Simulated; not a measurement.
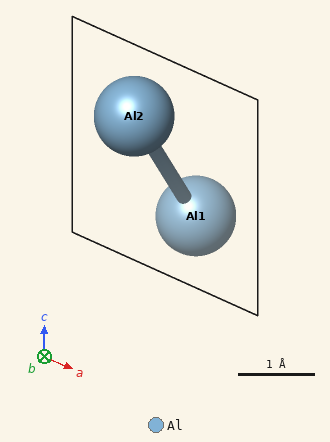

**Figure 1.** The structure (ball-and-stick view of the cell of the calculation, set on other vectors, along the b axis; atoms are numbered from 1 in the order of the input).

## Two runs on Al

System: Al (P2₁/m, 2 atoms in the cell).
Method of the first run: DFT PBEsol, scalar-relativistic, plane waves, PAW, no spin polarisation.

The structure derives from a Materials Project entry. Text and figures count atoms from 1; the logs count them from 0 in places.

### Input, the first run
```yaml
crystal:
  lattice:
    - [2.8500694993, 0.1869645591, 0.0]
    - [-1.2631186918, 2.3747503094, 0.0]
    - [0.0, 0.0, 4.6373174459]
  atoms:
    - { symbol: Al, position: [0.6666666667, 0.3333333333, 0.75] }
    - { symbol: Al, position: [0.3333333333, 0.6666666667, 0.25] }
basis:
  ecutwfc: 420
kpoints:
  mp_grid: { grid: [24, 24, 14] }
hamiltonian:
  xc: pbesol
scf:
  occupations: { method: gaussian, width: 0.15 }
output:
  forces: true
  stress: true
  eigenvalues: true
```

Command:
```bash
dft run input.yaml --threads 1 --pin off --max-ram 2560MiB --backend cpu --events-out ev --progress --plain --runs-dir out
```

Hardware: 1 thread of Arm Neoverse V2, 112 GiB of memory available, shared host.

### Output, shortened to warnings, some set-up lines, iterations and results (the first run)
```
Basis set: ecut = 420 eV, 639 PW (Γ), exchange–correlation on 40×36×64 points (8 copies of the dense FFT grid, shifted against one another)
Symmetry: 4 space group operations
k-points: 2320 of 8064
Initial density: superposition of atomic densities (neutral atoms: chi_scale 0, normalization atom), corrected by the library's trained network
[...]
SCF iter   1: F=—  HF=-1048.981303 eV  |F-HF|=—  |Δ(HF+E_count)|=         —  Δρ=1.90e-3  dr2=1.29e-3  ethr=1.77e-3  ⟨swp⟩=5.1  Hψ=129523  notcnv=0
SCF iter   2: F=—  HF=-1048.981152 eV  |F-HF|=—  |Δ(HF+E_count)|=   1.51e-4  Δρ=1.15e-3  dr2=4.87e-4  ethr=2.15e-5  ⟨swp⟩=1.1  Hψ=35039  notcnv=0
SCF iter   3: F=—  HF=-1048.981006 eV  |F-HF|=—  |Δ(HF+E_count)|=   1.45e-4  Δρ=4.71e-5  dr2=5.25e-7  ethr=8.11e-6  ⟨swp⟩=1.7  Hψ=19883  notcnv=0
SCF iter   4: F=—  HF=-1048.981025 eV  |F-HF|=—  |Δ(HF+E_count)|=   1.92e-5  Δρ=9.71e-6  dr2=3.21e-8  ethr=8.75e-9  ⟨swp⟩=2.2  Hψ=22972  notcnv=0
SCF iter   5: F=-1048.981025 eV  HF=-1048.981025 eV  |F-HF|=3.21e-10  |Δ(HF+E_count)|=   8.55e-9  Δρ=1.91e-6  dr2=1.00e-9  ethr=5.35e-10  ⟨swp⟩=1.1  Hψ=16433  notcnv=0
SCF iter   6: F=-1048.981025 eV  HF=-1048.981025 eV  |F-HF|=9.09e-13  |Δ(HF+E_count)|=  2.62e-10  Δρ=1.57e-7  dr2=6.14e-12  ethr=1.67e-11  ⟨swp⟩=2.0  Hψ=54645  notcnv=0
SCF 1 converged in 6 iterations: F = -1048.981025 eV  dr2 = 6.14e-12
SCF converged after 6 iterations
Free energy (F): -1048.981025 eV
Harris-Foulkes:  -1048.981025 eV  (|F-HF|=9.09e-13)
Internal energy: -1048.971172 eV  (E = F + TS)
E sigma→0 (E₀):  -1048.976099 eV
Entropy (-TS):   -0.009853 eV (-4.927 meV/atom)
Fermi energy:    8.023895 eV
--- Per-component energies (eV) ---
  E_band       = 21.491900
  E_kinetic    = 46.209396
  E_local      = 19.646524  (includes V_loc(G=0)·N_el)
  E_nonlocal   = 21.055855
  E_hartree    = 0.251118
  E_xc         = -79.045474
  E_vxc        = -58.604586  (∫ρ·V_xc dr)
  E_paw        = -909.510709  (= ΣΔE_a)
  E_vpaw       = -7.317519  (= ΣTr[D̂ρ^β])
  E_aug_tail   = -0.000005  (compensation charges beyond the density's cutoff)
  E_ewald      = -147.616155
  E_core_change = 0.038278  (= ΣΔE_core)
  E_smearing   = -0.009853  (= −TS)
  E_closure    = 0.000000  (closes the sum)
  Σ components = -1048.981025   (vs F -1048.981025, Δ=0.00e0)
--- Forces (eV/Å), atoms counted from 1 ---
  atom   1  Al     0.05177581    -0.01839529     0.00000000
  atom   2  Al    -0.05177581     0.01839529    -0.00000000
  max |Σ_I F_I| component: 3.47e-18 eV/Å
--- Stress (GPa, compression-positive) ---
        0.654952      -4.082453       0.000000
       -4.082453       2.548666       0.000000
        0.000000       0.000000       1.089584
  P = ⅓ Tr σ = 1.4311 GPa (14.311 kbar)
```

For the second run the input was changed thus:
```diff
-basis:
-  ecutwfc: 420
-  mp_grid: { grid: [24, 24, 14] }
+  mp_grid: { grid: [12, 12, 7] }
+  initial_density: { chi_scale: 0.1 }
+accuracy: low
```

Predict how the results change.

The free energy of the second run is 0.9 meV per atom higher, the joint effect of these numerical settings. The SCF takes 5 iterations against 6. The irreducible k-points go from 2320 to 296. On the same kind of shared host the second run took about 0.13 times as long. The two runs start from different initial densities, which also moves the count.

### Output, shortened to warnings, some set-up lines, iterations and results (the second run)
```
Basis set: ecut = 420 eV, 639 PW (Γ), exchange–correlation on 40×36×64 points (8 copies of the dense FFT grid, shifted against one another)
Symmetry: 4 space group operations
k-points: 296 of 1008
Initial density: superposition of atomic densities (chi_scale 0.1, normalization cell)
[...]
SCF iter   1: F=—  HF=-1049.072873 eV  |F-HF|=—  |Δ(HF+E_count)|=         —  Δρ=2.32e-2  dr2=1.86e-1  ethr=3.10e-3  ⟨swp⟩=4.6  Hψ=16295  notcnv=0
SCF iter   2: F=—  HF=-1049.023225 eV  |F-HF|=—  |Δ(HF+E_count)|=   4.96e-2  Δρ=1.51e-2  dr2=7.97e-2  ethr=3.10e-3  ⟨swp⟩=1.0  Hψ=4440  notcnv=0
SCF iter   3: F=—  HF=-1048.979268 eV  |F-HF|=—  |Δ(HF+E_count)|=   4.40e-2  Δρ=3.14e-4  dr2=1.11e-5  ethr=1.33e-3  ⟨swp⟩=1.3  Hψ=2136  notcnv=0
SCF iter   4: F=—  HF=-1048.979206 eV  |F-HF|=—  |Δ(HF+E_count)|=   6.24e-5  Δρ=6.13e-5  dr2=7.95e-7  ethr=1.85e-7  ⟨swp⟩=2.0  Hψ=2989  notcnv=0
SCF iter   5: F=-1048.979225 eV  HF=-1048.979225 eV  |F-HF|=9.99e-9  |Δ(HF+E_count)|=   1.91e-5  Δρ=7.59e-6  dr2=2.22e-8  ethr=1.67e-9  ⟨swp⟩=6.1  Hψ=11418  notcnv=0
SCF 1 converged in 5 iterations: F = -1048.979225 eV  dr2 = 2.22e-8
SCF converged after 5 iterations
Free energy (F): -1048.979225 eV
Harris-Foulkes:  -1048.979225 eV  (|F-HF|=9.99e-9)
Internal energy: -1048.969615 eV  (E = F + TS)
E sigma→0 (E₀):  -1048.974420 eV
Entropy (-TS):   -0.009610 eV (-4.805 meV/atom)
Fermi energy:    8.044486 eV
--- Per-component energies (eV) ---
  E_band       = 21.493695
  E_kinetic    = 46.212051
  E_local      = 19.642914  (includes V_loc(G=0)·N_el)
  E_nonlocal   = 21.059840
  E_hartree    = 0.251326
  E_xc         = -79.045984
  E_vxc        = -58.605078  (∫ρ·V_xc dr)
  E_paw        = -909.511880  (= ΣΔE_a)
  E_vpaw       = -7.318644  (= ΣTr[D̂ρ^β])
  E_aug_tail   = -0.000005  (compensation charges beyond the density's cutoff)
  E_ewald      = -147.616155
  E_core_change = 0.038278  (= ΣΔE_core)
  E_smearing   = -0.009610  (= −TS)
  E_closure    = -0.000000  (closes the sum)
  Σ components = -1048.979225   (vs F -1048.979225, Δ=0.00e0)
--- Forces (eV/Å), atoms counted from 1 ---
  atom   1  Al     0.04951499    -0.01767554     0.00000000
  atom   2  Al    -0.04951499     0.01767554    -0.00000000
  max |Σ_I F_I| component: 0.00e0 eV/Å
--- Stress (GPa, compression-positive) ---
        0.846963      -3.729995       0.000000
       -3.729995       2.812876       0.000000
        0.000000       0.000000       0.717267
  P = ⅓ Tr σ = 1.4590 GPa (14.590 kbar)
```

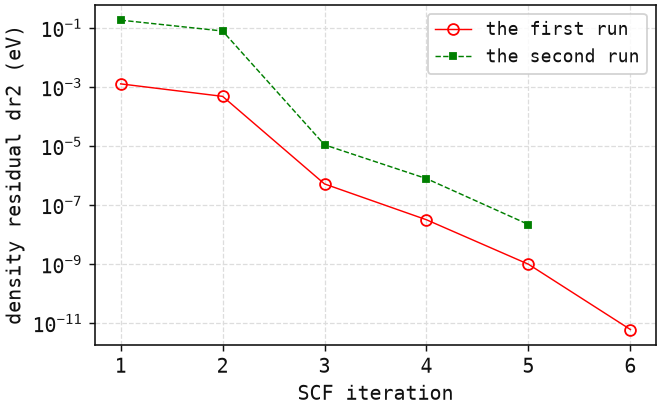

**Figure 2.** Convergence of the two runs: density residual dr2 against the SCF iteration. The first run takes 6 iterations in all, and the second run takes 5.

### The two runs side by side

| quantity | the first run | the second run |
| --- | --- | --- |
| outcome | converged | converged |
| free energy per atom (eV) | −524.4905 | −524.4896 |
| energy per atom, smearing taken to zero (eV) | −524.4880 | −524.4872 |
| gap on the mesh (eV) | 0.00 | 0.00 |
| pressure (GPa) | 1.43 | 1.46 |
| largest force (eV/Å) | 0.055 | 0.053 |
| SCF iterations | 6 | 5 |
| irreducible k-points | 2320 | 296 |
| plane waves at Γ | 639 | 639 |
| wall time (shared host) | 27 s | 3.4 s |

For the second run: These settings are looser than, or depart from, a standard set-up, so the numbers are not reference values for this system. The input asks for low accuracy.
